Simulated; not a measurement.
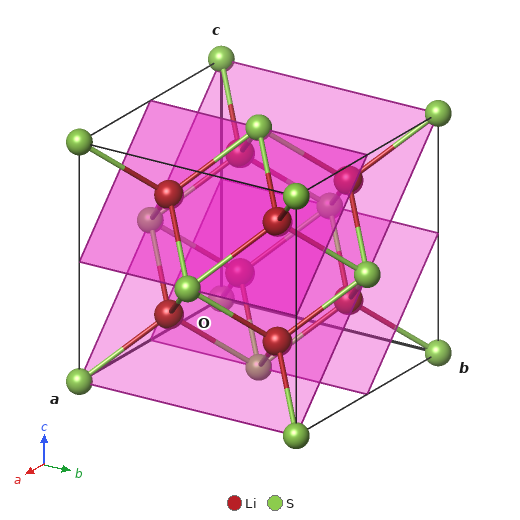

Every member of one family of equally spaced planes, hx + ky + lz = a whole number, that cuts the unit cell is shaded (one member passes through the origin O, touching the cell only at an edge or corner). Crystal: Li2S, a calculation's input that goes back to an entry of the Crystallography Open Database (an earlier step may have relaxed or displaced it). The drawing is computed from the coordinates (standard cell, symmetry found to 0.002 Å).

a = 5.708 Å, b = 5.708 Å, c = 5.708 Å, α = 90.00°, β = 90.00°, γ = 90.00°.

What are the Miller indices?

(2 0 2); the opposite sign names the same planes. The member next to the origin meets the axes a at 1/2, b never, c at 1/2.

What is the spacing?

d = 2.018 Å.

Which atoms of the cell lie in these planes (within 0.03 Å)?

all 8 Li, all 4 S.

The space group is Fm-3m (No. 225). How many reflections hkl are equivalent to this one (itself included), and does it occur?

12 reflections are equivalent in the Laue class m-3m. The space group allows the reflection.

The LDA single point behind this (3 atoms in its input) took 0.93 s of wall time on one thread (processor not recorded). The program was a development build.
